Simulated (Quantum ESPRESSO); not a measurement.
# TiAu (P1) in Quantum ESPRESSO: a series of runs, part 2 of 2

Quantum ESPRESSO 7.5. The steps go on from the part before.

## Step 3: Projected density of states, PBE+D3M(BJ)

pw.in reads:

```
&CONTROL
  calculation = 'scf'
  prefix = 'pwscf'
  outdir = './tmp'
  pseudo_dir = './pseudo'
  tprnfor = .true.
  tstress = .true.
  disk_io = 'low'
/
&SYSTEM
  ibrav = 0
  nat = 2
  ntyp = 2
  ecutwfc = 45
  ecutrho = 360
  nbnd = 19
  input_dft = 'pbe'
  occupations = 'smearing'
  smearing = 'fd'
  degauss = 0.01469973
  vdw_corr = 'grimme-d3'
  dftd3_version = 6
  tot_charge = -0.5
/
&ELECTRONS
  conv_thr = 4d-10
  electron_maxstep = 120
  mixing_beta = 0.1
/
ATOMIC_SPECIES
Ti    47.8670 ti_lda_v1.4.uspp.F.UPF
Au   196.9666 au_lda_v1.uspp.F.UPF
CELL_PARAMETERS angstrom
   3.2540000000    0.0000000000    0.0000000000
   0.0000000000    3.2540000000    0.0000000000
   0.0000000000    0.0000000000    3.2540000000
ATOMIC_POSITIONS crystal
Ti     0.4709538800    0.5119243100    0.4974480800
Au     0.0290461200    0.9880756900    0.0025519200
K_POINTS automatic
8 8 8 0 0 0
```

nscf.in reads:

```
&CONTROL
  calculation = 'nscf'
  prefix = 'pwscf'
  outdir = './tmp'
  pseudo_dir = './pseudo'
  disk_io = 'low'
/
&SYSTEM
  ibrav = 0
  nat = 2
  ntyp = 2
  ecutwfc = 45
  ecutrho = 360
  nbnd = 19
  input_dft = 'pbe'
  occupations = 'tetrahedra_opt'
  vdw_corr = 'grimme-d3'
  dftd3_version = 6
  tot_charge = -0.5
/
&ELECTRONS
  conv_thr = 1d-08
  electron_maxstep = 120
  mixing_beta = 0.1
/
ATOMIC_SPECIES
Ti    47.8670 ti_lda_v1.4.uspp.F.UPF
Au   196.9666 au_lda_v1.uspp.F.UPF
CELL_PARAMETERS angstrom
   3.2540000000    0.0000000000    0.0000000000
   0.0000000000    3.2540000000    0.0000000000
   0.0000000000    0.0000000000    3.2540000000
ATOMIC_POSITIONS crystal
Ti     0.4709538800    0.5119243100    0.4974480800
Au     0.0290461200    0.9880756900    0.0025519200
K_POINTS automatic
12 12 12 0 0 0
```

projwfc.in reads:

```
&PROJWFC
  prefix = 'pwscf'
  outdir = './tmp'
  filpdos = 'p'
  Emin = 0
  Emax = 25
  DeltaE = 0.05
/
```

Potentials or basis: GBRV 1.5 LDA.

Started as:

```
> OMP_NUM_THREADS=1 pw.x -in pw.in > pw.out
> OMP_NUM_THREADS=1 pw.x -in nscf.in > nscf.out
> OMP_NUM_THREADS=1 projwfc.x -in projwfc.in > projwfc.out
```

It took 3.9 min on 1 thread of Intel Xeon 6975P-C (Granite Rapids), shared host; peak memory 0.35 GiB.

It converged, with:

```
Free energy            : -3193.5248 eV
Pressure               : 28.5 GPa
Largest force          : 0.804 eV/Å
Band gap on the k mesh : none (metal or under the smearing width)
Loewdin charges        : Ti +1.19; Au -1.61 e
```

Forces on the atoms (eV/Å):
```
Ti   0.734 -0.320  0.070
Au  -0.734  0.320 -0.070
```

Stress tensor (GPa, compression positive):
```
27.85 -1.03  0.22
-1.03 28.67 -0.10
 0.22 -0.10 28.88
```

Levels at points of the mesh, in eV from the Fermi level:
| k point | band 9 | band 10 | band 11 | band 12 | band 13 | band 14 | band 15 | band 16 |
| --- | --- | --- | --- | --- | --- | --- | --- | --- |
| (0.00, 0.00, 0.00) | -4.75 | -4.75 | 0.01 | 0.21 | 1.91 | 1.92 | 2.01 | 6.31 |
| (0.00, 0.00, -0.50) | -4.56 | -4.23 | -2.89 | -0.73 | 0.28 | 0.35 | 1.55 | 2.58 |
| (0.00, -0.50, -0.50) | -3.81 | -2.51 | -0.77 | -0.76 | 0.57 | 1.78 | 1.79 | 2.19 |
| (-0.50, -0.50, -0.50) | -3.75 | -2.18 | -2.10 | -2.09 | 1.91 | 2.25 | 2.26 | 6.41 |
| (-0.50, 0.00, 0.00) | -4.58 | -4.25 | -2.88 | -0.78 | 0.23 | 0.24 | 1.53 | 2.67 |
| (0.00, -0.50, 0.00) | -4.56 | -4.23 | -2.89 | -0.74 | 0.26 | 0.34 | 1.55 | 2.60 |
| (-0.50, 0.00, 0.50) | -3.80 | -2.41 | -0.81 | -0.76 | 0.73 | 1.89 | 1.92 | 2.20 |
| (-0.50, 0.50, 0.00) | -3.80 | -2.40 | -0.82 | -0.76 | 0.76 | 1.91 | 1.94 | 2.20 |

States per cell in windows of 0.5 eV (zero at the Fermi level; states under -8 eV left out):
| from (eV) | total | Au#2 d wfc1 | Ti#1 d wfc4 | Au#2 p wfc3 | Au#2 s wfc2 | Ti#1 s wfc3 | Ti#1 p wfc2 |
| --- | --- | --- | --- | --- | --- | --- | --- |
| -8.0 | 0.14 | 0.01 | 0.00 | 0.04 | 0.05 | 0.03 | 0.00 |
| -7.5 | 0.23 | 0.04 | 0.00 | 0.07 | 0.08 | 0.03 | 0.00 |
| -7.0 | 0.87 | 0.46 | 0.05 | 0.10 | 0.20 | 0.04 | 0.01 |
| -6.5 | 1.95 | 1.59 | 0.10 | 0.09 | 0.08 | 0.07 | 0.01 |
| -6.0 | 2.33 | 2.06 | 0.11 | 0.07 | 0.04 | 0.02 | 0.01 |
| -5.5 | 2.78 | 2.50 | 0.14 | 0.07 | 0.05 | 0.01 | 0.01 |
| -5.0 | 1.84 | 1.62 | 0.07 | 0.09 | 0.05 | 0.01 | 0.00 |
| -4.5 | 0.57 | 0.39 | 0.03 | 0.09 | 0.04 | 0.01 | 0.00 |
| -4.0 | 0.43 | 0.26 | 0.03 | 0.09 | 0.04 | 0.01 | 0.00 |
| -3.5 | 0.36 | 0.14 | 0.04 | 0.08 | 0.08 | 0.01 | 0.00 |
| -3.0 | 0.37 | 0.14 | 0.06 | 0.06 | 0.10 | 0.00 | 0.00 |
| -2.5 | 0.21 | 0.05 | 0.04 | 0.06 | 0.04 | 0.01 | 0.00 |
| -2.0 | 0.40 | 0.04 | 0.15 | 0.17 | 0.03 | 0.02 | 0.00 |
| -1.5 | 0.59 | 0.06 | 0.23 | 0.23 | 0.04 | 0.02 | 0.00 |
| -1.0 | 0.71 | 0.07 | 0.36 | 0.20 | 0.04 | 0.02 | 0.00 |
| -0.5 | 1.49 | 0.10 | 1.07 | 0.23 | 0.03 | 0.01 | 0.00 |
| 0.0 | 1.25 | 0.07 | 1.00 | 0.14 | 0.01 | 0.00 | 0.00 |
| 0.5 | 1.36 | 0.05 | 1.18 | 0.07 | 0.01 | 0.01 | 0.00 |
| 1.0 | 1.04 | 0.05 | 0.91 | 0.06 | 0.00 | 0.01 | 0.00 |
| 1.5 | 2.11 | 0.11 | 1.92 | 0.04 | 0.00 | 0.01 | 0.00 |
| 2.0 | 0.52 | 0.02 | 0.44 | 0.04 | 0.01 | 0.00 | 0.00 |
| 2.5 | 0.79 | 0.02 | 0.59 | 0.11 | 0.03 | 0.03 | 0.00 |
| 3.0 | 0.56 | 0.01 | 0.32 | 0.12 | 0.06 | 0.02 | 0.00 |
| 3.5 | 0.35 | 0.01 | 0.17 | 0.11 | 0.03 | 0.01 | 0.00 |
| 4.0 | 0.33 | 0.01 | 0.11 | 0.12 | 0.05 | 0.02 | 0.00 |
| 4.5 | 0.31 | 0.00 | 0.09 | 0.11 | 0.08 | 0.01 | 0.00 |
| 5.0 | 0.43 | 0.00 | 0.12 | 0.13 | 0.13 | 0.02 | 0.00 |
| 5.5 | 0.43 | 0.00 | 0.10 | 0.11 | 0.14 | 0.04 | 0.00 |
| 6.0 | 0.34 | 0.00 | 0.06 | 0.13 | 0.10 | 0.03 | 0.00 |
| 6.5 | 0.33 | 0.00 | 0.05 | 0.15 | 0.06 | 0.03 | 0.00 |
| 7.0 | 0.45 | 0.01 | 0.05 | 0.18 | 0.04 | 0.11 | 0.00 |
| 7.5 | 0.43 | 0.01 | 0.05 | 0.19 | 0.03 | 0.10 | 0.00 |

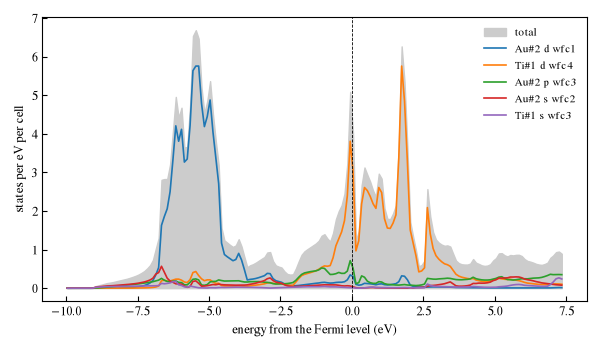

Density of states, up to where the computed bands end.

Caveat: the cell carries a net charge on a neutralising background, which shifts energy and pressure; the potentials were made for another functional, which shifts forces and pressure; a pressure of tens of GPa on the cell as given is suspect, and the run, the potentials or the cell itself is likely at fault; pairwise dispersion overbinds metals, which lowers pressure and volume.

## Step 4: The reference run

An earlier run on the cell as given: functional PBE; potentials or basis SSSP 1.3 efficiency PBE; cutoff 816 eV; density cutoff 5987 eV; k mesh 8 × 8 × 8; occupations fermi-dirac, width 0.05 eV; no spin polarisation.

- Pressure: 2.5 GPa
- Largest force: 0.591 eV/Å
- Band gap on the k mesh: none (metal or under the smearing width)
